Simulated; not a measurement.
System: Y3Ni.

Space group Pnma; computed without spin polarisation. The cell comes from a database of computed structures, not from a measurement.

Input file:

```
crystal:
  lattice:
    - [6.87259719, 0.0, 0.0]
    - [0.0, 9.81302953, 0.0]
    - [0.0, 0.0, 6.32817879]
  atoms:
    - { symbol: "Y", position: [0.67042151, 0.06850899, 0.3197775] }
    - { symbol: "Y", position: [0.17042151, 0.43149101, 0.1802225] }
    - { symbol: "Y", position: [0.32957849, 0.56850899, 0.6802225] }
    - { symbol: "Y", position: [0.82957849, 0.93149101, 0.8197775] }
    - { symbol: "Y", position: [0.32957849, 0.93149101, 0.6802225] }
    - { symbol: "Y", position: [0.82957849, 0.56850899, 0.8197775] }
    - { symbol: "Y", position: [0.67042151, 0.43149101, 0.3197775] }
    - { symbol: "Y", position: [0.17042151, 0.06850899, 0.1802225] }
    - { symbol: "Y", position: [0.53853033, 0.25, 0.85334609] }
    - { symbol: "Y", position: [0.03853033, 0.25, 0.64665391] }
    - { symbol: "Y", position: [0.46146967, 0.75, 0.14665391] }
    - { symbol: "Y", position: [0.96146967, 0.75, 0.35334609] }
    - { symbol: Ni, position: [0.8841, 0.25, 0.05635821] }
    - { symbol: Ni, position: [0.3841, 0.25, 0.44364179] }
    - { symbol: Ni, position: [0.1159, 0.75, 0.94364179] }
    - { symbol: Ni, position: [0.6159, 0.75, 0.55635821] }
basis:
  ecutwfc: 420
  fft_grid_basis: typed
kpoints:
  mp_grid: { grid: [6, 4, 6] }
hamiltonian:
  xc: pbe
  pseudopotentials: { kind: paw }
scf:
  occupations: { method: gaussian, width: 0.05 }
output:
  forces: true
  stress: true
  eigenvalues: true
  bader: true
  write_density: true
  volumetric_format: npy
  elf: true
```

Run with:

```sh
dft run input.yaml --threads 4 --pin off --max-ram 8192MiB --backend cpu --events-out ev --progress --plain --runs-dir out
```

The picture shows the conventional cell (a = 6.87 Å, b = 9.81 Å, c = 6.33 Å, α = 90.00°, β = 90.00°, γ = 90.00°).

All numbers below come from an electronic-structure code, DFT PBE, scalar-relativistic, plane waves, PAW.

### How does the converged density differ from a superposition of free atoms?

Ni–Y (2.70 Å): Δρ is +0.02 e/Å³ at the midpoint. Y–Y (3.54 Å): Δρ is −0.016 e/Å³ at the midpoint. Over the whole cell, outside the masked cores, the largest gain lies at the edge of the masked core of Ni, and the largest loss lies at the edge of the masked core of Y. The rearranged charge, half the integral of |Δρ|, is about 0.17 e an atom. Bader charges: Y +0.73 to +0.83 and Ni −2.30 e. Among metals such charges hang on how the charge between the atoms is shared out.

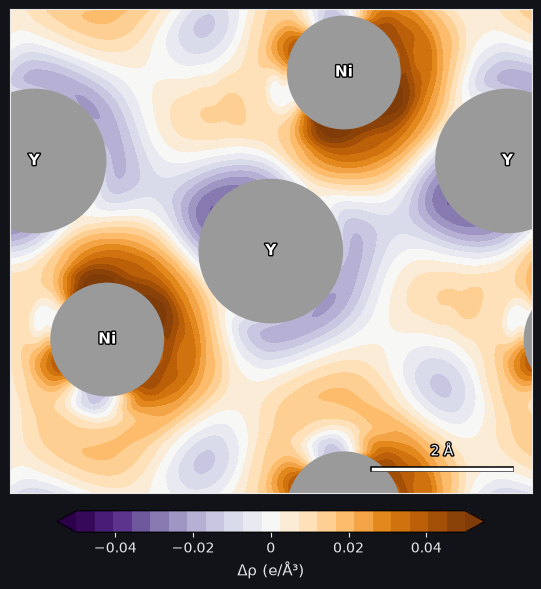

Computed deformation density: a map on the (010) plane of the conventional cell, with grey discs over the atomic cores.

Cores are masked to 1.0 Å (Y) and 0.8 Å (Ni).

Core electrons are frozen (PAW), so the fields are smoothed inside the atomic spheres.

Cost of the run: 2.4 min on 4 threads of Arm Neoverse N1, on a shared host, peak memory 2.3 GiB.
